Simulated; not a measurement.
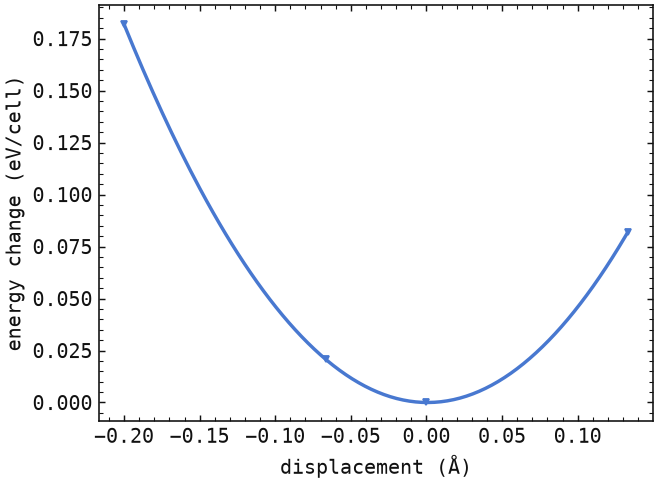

The plot gives the computed energy change against displacement for CuO, space group Cccm (No. 66).

Structure:
```xyz
4
Lattice="2.0821 -2.0879 0.0000 2.0821 2.0879 0.0000 0.0000 0.0000 5.1513" Properties=species:S:1:pos:R:3 pbc="T T T"
Cu    1.0411    1.0440    0.0000
Cu    1.0411   -1.0440    2.5756
O     2.0821    0.0000    1.2878
O     2.0821    0.0000    3.8634
```

Method: one atom of a crystal moved along a line, all else fixed, by plane-wave density functional theory with PAW datasets, free energies less that of the undisturbed cell; scalar-relativistic. Level: PBE, no spin polarisation.

- wave cutoff: 420 eV
- k mesh: 16×16×10
- occupations: Gaussian
- smearing width: 0.15 eV
- k shift: (0, 0, 0) (mesh steps)
- start: relaxed
- moved atom: 1
- direction: (0, 1, 0) (Cartesian unit vector)

Is the starting structure at a minimum along this coordinate?

Answer. Yes: the energy rises on both sides of the starting structure, which is therefore a minimum along this path.

Keep in mind: no spin polarisation, a magnetic state may lie lower.

Timing: 4 of the runs behind this (PBE single point; inputs of 4 atoms) needed 25 to 82 s of wall time each, on one thread of Arm Neoverse V1. Launch command: `dft run input.yaml --threads 1 --pin off --max-ram 2560MiB --backend cpu --events-out ev --progress --plain --runs-dir out`. The hosts were shared, and the program was a development build.
